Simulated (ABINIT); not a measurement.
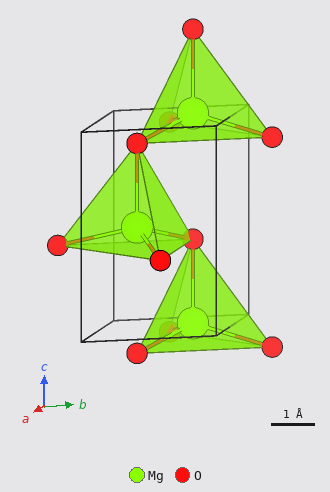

**Figure 1.** The structure (polyhedral view of the cell of the calculation, seen slightly off an axis; polyhedra are completed across the faces of the cell).

## Run report: MgO, berry calculation

- system: MgO (4 atoms in the cell)
- method: Kohn-Sham DFT of a periodic cell, revPBE, PseudoDojo NC SR PBE v0.4 stringent, no spin polarisation (ABINIT 10.8.3)

The structure derives from a Materials Project entry. Some settings of this run were made unusual or wrong on purpose.

**Input file**
```
# Pseudopotentials
pp_dirpath "./"
pseudos "Mg.upf, O.upf"

# Structure
acell 3*1.0
rprim
     6.2508114831     0.0000000000     0.0000000000
    -3.1254057416     5.4133615386     0.0000000000
     0.0000000000     0.0000000000     9.4162816677
ntypat 2
znucl 12 8
natom 4
typat 1 1 2 2
xred
            2/3            1/3   0.5021597400
            1/3            2/3   0.0021597400
            2/3            1/3   0.9024402600
            1/3            2/3   0.4024402600

# Plane-wave basis
ecut 42.0

# k points
kptopt 3
ngkpt 2 2 2
nshiftk 1
shiftk 0.0 0.0 0.0
istwfk *1

# Exchange and correlation
ixc 14

# Bands and occupations
nband 16
occopt 1

# SCF cycle
nstep 60
diemac 6.0
tolvrs 1.0e-13

# Output
iomode 3
prteig 0
prtebands 0
prtwf 0
prtden 0

# Berry phase
berryopt -1
rfdir 1 1 1
```

Hardware: 1 thread of Arm Neoverse V2, 24 GiB of memory available, shared host.

Launch command:
```bash
abinit run.abi > log 2>&1
```

**Output**
```
.Version 10.8.3 of ABINIT
 Symmetries : space group P6_3 m c (#186); Bravais hP (primitive hexag.)
================================================================================
 Values of the parameters that define the memory need of the present run
     intxc =       0    ionmov =       0      iscf =       7    lmnmax =       5
     lnmax =       5     mgfft =      60  mpssoang =       3    mqgrid =    3001
     natom =       4  nloc_mem =       1    nspden =       1   nspinor =       1
    nsppol =       1      nsym =      12    n1xccc =    2501    ntypat =       2
    occopt =       1   xclevel =       2
       mpw =        4160          nfft =       96000          nkpt =           8
================================================================================
================================================================================

--------------------------------------------------------------------------------
------------- Echo of variables that govern the present computation ------------
--------------------------------------------------------------------------------
 -outvars: echo values of preprocessed input variables --------
            acell      1.0000000000E+00  1.0000000000E+00  1.0000000000E+00 Bohr
              amu      2.43050000E+01  1.59994000E+01
         berryopt          -1
           diemac      6.00000000E+00
             ecut      4.20000000E+01 Hartree
              ixc          14
           kptopt           3
         kptrlatt        2    0    0      0    2    0      0    0    2
          kptrlen      1.25016230E+01
            natom           4
            nband          16
            ngfft          40      40      60
             nkpt           8
            nstep          60
             nsym          12
           ntypat           2
           prtden           0
        prtebands           0
           prteig           0
            prtwf           0
            rprim      6.2508114831E+00  0.0000000000E+00  0.0000000000E+00
                      -3.1254057416E+00  5.4133615386E+00  0.0000000000E+00
                       0.0000000000E+00  0.0000000000E+00  9.4162816677E+00
          spgroup         186
           tolvrs      1.00000000E-13
            typat      1  1  2  2
           xangst      1.6538934921E+00  9.5487585289E-01  2.5022025622E+00
                      -1.7639041064E-11  1.9097517058E+00  1.0761728851E-02
                       1.6538934921E+00  9.5487585289E-01  4.4967530268E+00
                      -1.7639041064E-11  1.9097517058E+00  2.0053121935E+00
            xcart      3.1254057415E+00  1.8044538462E+00  4.7284775540E+00
                      -3.3332956735E-11  3.6089076924E+00  2.0336720169E-02
                       3.1254057415E+00  1.8044538462E+00  8.4976316764E+00
                      -3.3332956735E-11  3.6089076924E+00  3.7894908426E+00
             xred      6.6666666667E-01  3.3333333333E-01  5.0215974000E-01
                       3.3333333333E-01  6.6666666667E-01  2.1597400000E-03
                       6.6666666667E-01  3.3333333333E-01  9.0244026000E-01
                       3.3333333333E-01  6.6666666667E-01  4.0244026000E-01
            znucl       12.00000    8.00000

================================================================================

 chkinp: Checking input parameters for consistency.

================================================================================
== DATASET  1 ==================================================================

--- !DatasetInfo
iteration_state: {dtset: 1, }
dimensions: {natom: 4, nkpt: 8, mband: 16, nsppol: 1, nspinor: 1, nspden: 1, mpw: 4160, }
cutoff_energies: {ecut:  42.0, pawecutdg:  -1.0, }
electrons: {nelect:   3.20000000E+01, charge:   0.00000000E+00, occopt:   1.00000000E+00, tsmear:   1.00000000E-02, }
meta: {optdriver: 0, ionmov: 0, optcell: 0, iscf: 7, paral_kgb: 0, }
...

 Exchange-correlation functional for the present dataset will be:
  GGA: revPBE functional - ixc=14
  Zhang and Yang, PRL 80, 890 (1998)

 Real(R)+Recip(G) space primitive vectors, cartesian coordinates (Bohr,Bohr^-1):
 R(1)=  6.2508115  0.0000000  0.0000000  G(1)=  0.1599792  0.0923641  0.0000000
 R(2)= -3.1254057  5.4133615  0.0000000  G(2)=  0.0000000  0.1847281  0.0000000
 R(3)=  0.0000000  0.0000000  9.4162817  G(3)=  0.0000000  0.0000000  0.1061990
 Unit cell volume ucvol=  3.1862722E+02 bohr^3
 Angles (23,13,12)=  9.00000000E+01  9.00000000E+01  1.20000000E+02 degrees

 getcut: wavevector=  0.0000  0.0000  0.0000  ngfft=  40  40  60
         ecut(hartree)=     42.000   => boxcut(ratio)=   2.18415

--- Pseudopotential description ------------------------------------------------
- pspini: atom type   1  psp file is ./Mg.upf
  12.00000  10.00000  171031                  znucl, zion, pspdat
12 -101130 1 -1 1510                          pspcod,pspxc,lmax,lloc,mmax
     nproj     2     2     0

- pspini: atom type   2  psp file is ./O.upf
   8.00000   6.00000  171031                  znucl, zion, pspdat
12 -101130 2 -1 936                           pspcod,pspxc,lmax,lloc,mmax
     nproj     2     2     1

   9.85535212E+02                                ecore*ucvol(ha*bohr**3)
--------------------------------------------------------------------------------

  initberry: for direction 1, nkstr =   2, nstr =      4
  initberry: for direction 2, nkstr =   2, nstr =      4
  initberry: for direction 3, nkstr =   2, nstr =      4

================================================================================

--- !BeginCycle
iteration_state: {dtset: 1, }
solver: {iscf: 7, nstep: 60, nline: 4, wfoptalg: 0, }
tolerances: {tolvrs: 1.00E-13, }
...

     iter   Etot(hartree)      deltaE(h)  residm     vres2
 ETOT  1  -151.78127586324    -1.518E+02 2.314E-01 5.564E+02
 ETOT  2  -152.21867019556    -4.374E-01 1.780E-02 1.763E+02
 ETOT  3  -152.25480825026    -3.614E-02 1.289E-03 4.847E+01
 ETOT  4  -152.26239732632    -7.589E-03 6.390E-05 1.266E+01
 ETOT  5  -152.26475684893    -2.360E-03 5.636E-06 1.500E-01
 ETOT  6  -152.26476400746    -7.159E-06 6.077E-07 5.473E-02
 ETOT  7  -152.26477245657    -8.449E-06 1.121E-08 5.281E-03
 ETOT  8  -152.26477339335    -9.368E-07 3.424E-09 1.336E-04
 ETOT  9  -152.26477341780    -2.445E-08 8.185E-11 1.334E-06
 ETOT 10  -152.26477341805    -2.506E-10 8.025E-12 1.851E-08
 ETOT 11  -152.26477341805     1.137E-12 3.543E-14 7.583E-10
 ETOT 12  -152.26477341805     3.212E-12 6.827E-15 1.588E-11
 ETOT 13  -152.26477341805    -3.951E-12 2.330E-17 1.468E-12
 ETOT 14  -152.26477341806    -5.912E-12 2.602E-18 3.229E-14

 At SCF step   14       vres2   =  3.23E-14 < tolvrs=  1.00E-13 =>converged.

 Computing the polarization (Berry phase) for reciprocal vector:
  0.50000  0.00000  0.00000 (in reduced coordinates)
  0.07999  0.04618  0.00000 (in cartesian coordinates - atomic units)
 Number of strings:     4
 Number of k points in string:    2

 Summary of the results
 Electronic Berry phase    -2.536097243E-12
            Ionic phase     1.776356839E-15
            Total phase    -2.534320886E-12
    Remapping in [-1,1]    -2.534320886E-12

           Polarization    -4.305719764E-14 (a.u. of charge)/bohr^2
           Polarization    -2.463507501E-12 C/m^2

 Computing the polarization (Berry phase) for reciprocal vector:
  0.00000  0.50000  0.00000 (in reduced coordinates)
  0.00000  0.09236  0.00000 (in cartesian coordinates - atomic units)
 Number of strings:     4
 Number of k points in string:    2

 Summary of the results
 Electronic Berry phase     4.462217400E-11
            Ionic phase    -8.881784197E-16
            Total phase     4.462128582E-11
    Remapping in [-1,1]     4.462128582E-11

           Polarization     7.580995495E-13 (a.u. of charge)/bohr^2
           Polarization     4.337448856E-11 C/m^2

 Computing the polarization (Berry phase) for reciprocal vector:
  0.00000  0.00000  0.50000 (in reduced coordinates)
  0.00000  0.00000  0.05310 (in cartesian coordinates - atomic units)
 Number of strings:     4
 Number of k points in string:    2

 Summary of the results
 Electronic Berry phase    -4.701476452E-01
            Ionic phase     8.724779200E-01
            Total phase     4.023302748E-01
    Remapping in [-1,1]     4.023302748E-01

           Polarization     1.188992950E-02 (a.u. of charge)/bohr^2
           Polarization     6.802795379E-01 C/m^2

 Polarization in cartesian coordinates (a.u.):
 (the sum of the electronic and ionic Berry phase has been folded into [-1, 1])
     Electronic berry phase:       -0.487450709E-12   0.758114639E-12  -0.138941131E-01
     Ionic:                         0.435605898E-16  -0.150898310E-16   0.257840426E-01
     Total:                        -0.487407148E-12   0.758099550E-12   0.118899295E-01

 Polarization in cartesian coordinates (C/m^2):
 (the sum of the electronic and ionic Berry phase has been folded into [-1, 1])
     Electronic berry phase:       -0.278893784E-10   0.433753519E-10  -0.794948436E+00
     Ionic:                         0.249230897E-14  -0.863361151E-15   0.147522797E+01
     Total:                        -0.278868861E-10   0.433744886E-10   0.680279538E+00

 Cartesian components of stress tensor (hartree/bohr^3)
  sigma(1 1)= -2.68007762E-04  sigma(3 2)=  0.00000000E+00
  sigma(2 2)= -2.68007762E-04  sigma(3 1)=  0.00000000E+00
  sigma(3 3)= -1.21703408E-04  sigma(2 1)=  8.71890992E-14

--- !ResultsGS
iteration_state: {dtset: 1, }
comment   : Summary of ground state results
lattice_vectors:
- [  6.2508115,   0.0000000,   0.0000000, ]
- [ -3.1254057,   5.4133615,   0.0000000, ]
- [  0.0000000,   0.0000000,   9.4162817, ]
lattice_lengths: [   6.25081,    6.25081,    9.41628, ]
lattice_angles: [ 90.000,  90.000, 120.000, ] # degrees, (23, 13, 12)
lattice_volume:   3.1862722E+02
convergence: {deltae: -5.912E-12, res2:  3.229E-14, residm:  2.602E-18, diffor: null, }
etotal    :  -1.52264773E+02
entropy   :   0.00000000E+00
fermie    :   9.67949437E-02
cartesian_stress_tensor: # hartree/bohr^3
- [ -2.68007762E-04,   8.71890992E-14,   0.00000000E+00, ]
- [  8.71890992E-14,  -2.68007762E-04,   0.00000000E+00, ]
- [  0.00000000E+00,   0.00000000E+00,  -1.21703408E-04, ]
pressure_GPa:   6.4503E+00
xred      :
- [  6.6667E-01,   3.3333E-01,   5.0216E-01, Mg]
- [  3.3333E-01,   6.6667E-01,   2.1597E-03, Mg]
- [  6.6667E-01,   3.3333E-01,   9.0244E-01,  O]
- [  3.3333E-01,   6.6667E-01,   4.0244E-01,  O]
cartesian_forces: # hartree/bohr
- [  0.00000000E+00,   3.97925792E-28,  -1.98218620E-03, ]
- [ -3.44613845E-28,   1.39274027E-27,  -1.98218620E-03, ]
- [  5.16920767E-28,  -3.48185068E-27,   1.98218620E-03, ]
- [ -1.72306922E-28,   1.69118462E-27,   1.98218620E-03, ]
force_length_stats: {min:   1.98218620E-03, max:   1.98218620E-03, mean:   1.98218620E-03, }
...

 Integrated electronic density in atomic spheres:
 ------------------------------------------------
 Atom  Sphere_radius  Integrated_density
    1        2.00000          8.41826018
    2        2.00000          8.41826018
    3        2.00000          6.32596857
    4        2.00000          6.32596857
================================================================================

 ----iterations are completed or convergence reached----

 Mean square residual over all n,k,spin=   62.693E-20; max=  26.018E-19
 reduced coordinates (array xred) for    4 atoms
       0.666666666667      0.333333333333      0.502159740000
       0.333333333333      0.666666666667      0.002159740000
       0.666666666667      0.333333333333      0.902440260000
       0.333333333333      0.666666666667      0.402440260000
 rms dE/dt=  1.0778E-02; max dE/dt=  1.9007E-02; dE/dt below (all hartree)
    1      -0.000000000000      0.000000000000      0.019006625719
    2       0.000000000000     -0.000000000000      0.019006625719
    3      -0.000000000000      0.000000000000     -0.018323021433
    4       0.000000000000     -0.000000000000     -0.018323021433

 cartesian coordinates (angstrom) at end:
    1      1.65389349212281     0.95487585288751     2.50220256215569
    2     -0.00000000001764     1.90975170577502     0.01076172885064
    3      1.65389349212281     0.95487585288751     4.49675302676484
    4     -0.00000000001764     1.90975170577502     2.00531219345980

 cartesian forces (hartree/bohr) at end:
    1      0.00000000000000     0.00000000000000    -0.00198218619989
    2     -0.00000000000000     0.00000000000000    -0.00198218619989
    3      0.00000000000000    -0.00000000000000     0.00198218619989
    4     -0.00000000000000     0.00000000000000     0.00198218619989
 frms,max,avg= 1.1444157E-03 1.9821862E-03   0.000E+00  0.000E+00 -3.630E-05 h/b

 cartesian forces (eV/Angstrom) at end:
    1      0.00000000000000     0.00000000000000    -0.10192811259052
    2     -0.00000000000000     0.00000000000000    -0.10192811259052
    3      0.00000000000000    -0.00000000000000     0.10192811259052
    4     -0.00000000000000     0.00000000000000     0.10192811259052
 frms,max,avg= 5.8848223E-02 1.0192811E-01   0.000E+00  0.000E+00 -1.867E-03 e/A
 length scales=  1.000000000000  1.000000000000  1.000000000000 bohr
              =  0.529177210544  0.529177210544  0.529177210544 angstroms
 Fermi (or HOMO) energy (hartree) =   0.09679   Average Vxc (hartree)=  -0.35676
 Eigenvalues (hartree) for nkpt=   8  k points:
 kpt#   1, nband= 16, wtk=  0.12500, kpt=  0.0000  0.0000  0.0000 (reduced coord)
  -2.55476   -2.55460   -1.33742   -1.33573   -1.33512   -1.33512   -1.33481   -1.33481
  -0.49902   -0.46867   -0.02331    0.06850    0.06850    0.08108    0.08108    0.09679
 prteigrs : prtvol=0 or 1, do not print more k-points.

--- !EnergyTerms
iteration_state     : {dtset: 1, }
comment             : Components of total free energy in Hartree
kinetic             :  9.11867436512174E+01
hartree             :  4.98916922682516E+01
xc                  : -2.46604408191406E+01
Ewald energy        : -8.35302084508066E+01
psp_core            :  3.09306659275443E+00
local_psp           : -1.46436644171787E+02
non_local_psp       : -4.18089824885454E+01
total_energy        : -1.52264773418056E+02
total_energy_eV     : -4.14333556113550E+03
band_energy         : -2.76187882155322E+01
...

 Cartesian components of stress tensor (hartree/bohr^3)
  sigma(1 1)= -2.68007762E-04  sigma(3 2)=  0.00000000E+00
  sigma(2 2)= -2.68007762E-04  sigma(3 1)=  0.00000000E+00
  sigma(3 3)= -1.21703408E-04  sigma(2 1)=  8.71890992E-14

-Cartesian components of stress tensor (GPa)         [Pressure=  6.4503E+00 GPa]
- sigma(1 1)= -7.88506060E+00  sigma(3 2)=  0.00000000E+00
- sigma(2 2)= -7.88506059E+00  sigma(3 1)=  0.00000000E+00
- sigma(3 3)= -3.58063788E+00  sigma(2 1)=  2.56519186E-09

== END DATASET(S) ==============================================================
================================================================================

 -outvars: echo values of variables after computation  --------
            acell      1.0000000000E+00  1.0000000000E+00  1.0000000000E+00 Bohr
           etotal     -1.5226477342E+02
            fcart      0.0000000000E+00  3.9792579217E-28 -1.9821861999E-03
                      -3.4461384483E-28  1.3927402726E-27 -1.9821861999E-03
                       5.1692076725E-28 -3.4818506814E-27  1.9821861999E-03
                      -1.7230692242E-28  1.6911846167E-27  1.9821861999E-03
            rprim      6.2508114831E+00  0.0000000000E+00  0.0000000000E+00
                      -3.1254057416E+00  5.4133615386E+00  0.0000000000E+00
                       0.0000000000E+00  0.0000000000E+00  9.4162816677E+00
           strten     -2.6800776226E-04 -2.6800776215E-04 -1.2170340776E-04
                       0.0000000000E+00  0.0000000000E+00  8.7189099210E-14
           xangst      1.6538934921E+00  9.5487585289E-01  2.5022025622E+00
                      -1.7639041064E-11  1.9097517058E+00  1.0761728851E-02
                       1.6538934921E+00  9.5487585289E-01  4.4967530268E+00
                      -1.7639041064E-11  1.9097517058E+00  2.0053121935E+00
             xred      6.6666666667E-01  3.3333333333E-01  5.0215974000E-01
                       3.3333333333E-01  6.6666666667E-01  2.1597400000E-03
                       6.6666666667E-01  3.3333333333E-01  9.0244026000E-01
                       3.3333333333E-01  6.6666666667E-01  4.0244026000E-01
 Calculation completed.
```

**What the run reported**

| quantity | value |
| --- | --- |
| outcome | converged |
| space group (tolerance 0.01 Å) | P6₃mc (186) |
| electrons treated | 32 |
| free energy | −4143.3356 eV |
| Fermi energy of the self-consistent step | 2.634 eV |
| pressure | 6.45 GPa |
| largest force (length of the vector) | 0.102 eV/Å |
| wall time | 20 s |
| peak memory | 0.09 GiB |

**What went wrong**

Some settings of this run were drawn to be unusual or wrong (ngkpt set to [2, 2, 2] (from [7, 7, 4])). It converged; results that depend on the unusual settings are not reference values.
